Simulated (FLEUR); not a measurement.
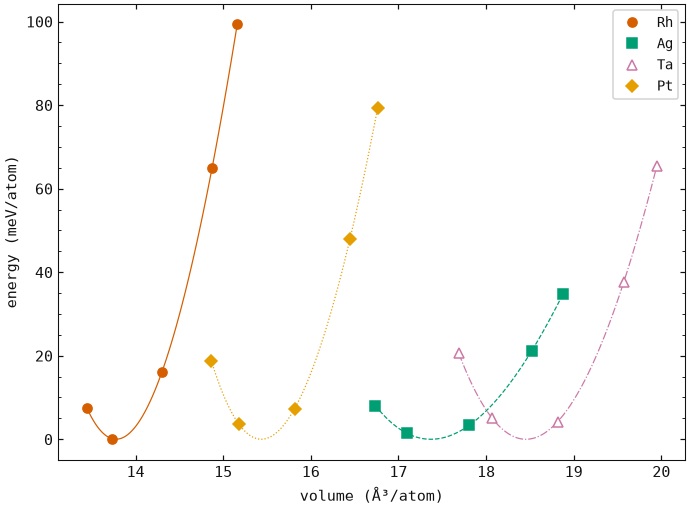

Energy against volume, with one curve for each element, for Ag, Pt, Rh and Ta (all in space group P6_3/mmc (No. 194)).

Settings that differ: Rh: k mesh 11×11×6; Ag: k mesh 10×10×6; Ta: k mesh 11×11×5; Pt: k mesh 11×11×6.

The fitted equilibrium volumes, smallest first, are Rh 13.778, Pt 15.435, Ag 17.370, Ta 18.454 Å³/atom. The fitted bulk moduli, smallest first, are Ag 103.0, Ta 195.1, Pt 264.5, Rh 281.3 GPa.

Computed with FLEUR MaX-R8.1 (later development tree): all-electron LAPW DFT, no spin polarisation; energies at scaled volumes of the given cell, shape and fractions fixed, counted from the fit's minimum, third-order Birch-Murnaghan fit. Level: r2SCAN.

occupations Fermi–Dirac; smearing width 0.05 eV; potentials all electron.

Keep in mind: spin-orbit coupling left out, heavy elements (Pt); the atomic fractions, and in a volume scan the shape, are frozen while scaling, which makes layered, chain and framework solids too stiff.
